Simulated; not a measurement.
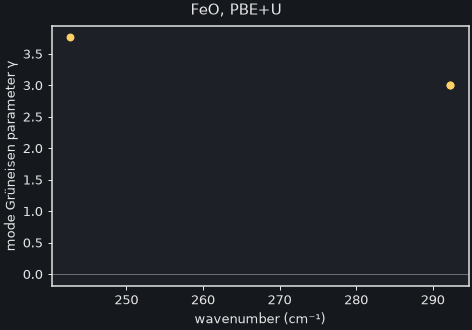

Calculation: mode Grüneisen parameters, minus d ln(frequency) over d ln(volume), from cells at 0.98 and 1.02 times the rest volume with shape and atoms relaxed, modes matched by rank; plane waves with PAW datasets, Γ-centred k mesh. Level: PBE+U, collinear spin. Hubbard U_eff: Fe d 5.3 eV. The state reached is ferromagnetic.

- wave cutoff: 420 eV
- k mesh: 12×12×12
- occupations: Gaussian
- smearing width: 0.02 eV
- phonon method: linear response
- q mesh: 1×1×1

Starting cell:
```yaml
crystal:
  lattice:
    - [1.58453, 0.91483, 2.48279]
    - [-1.58453, 0.91483, 2.48279]
    - [0.00000, -1.82965, 2.48279]
  atoms:
    - { symbol: Fe, position: [0.00000, 0.00000, 0.00000] }
    - { symbol: O, position: [0.50000, 0.50000, 0.50000] }
```

**Figure.** Mode Grüneisen parameters against frequency for FeO, space group R-3m (No. 166).

They run from 3.00 to 3.76; none is negative, so every mode shown stiffens under compression.

Limits of the calculation: another magnetic order may lie lower; magnetic order settling ended; state may not be the lowest.

Wall time of the runs: PBE+U cell relaxation (2 atoms), 40 s; PBE+U fixed-volume relaxation (2 runs, 2 atoms), 45 to 48 s each; PBE+U phonon run (3 runs), 8 to 8.8 min each. They ran on one thread of Arm Neoverse V2. This isn't a like-for-like benchmark. The hosts were shared with other jobs. The program was a development build.
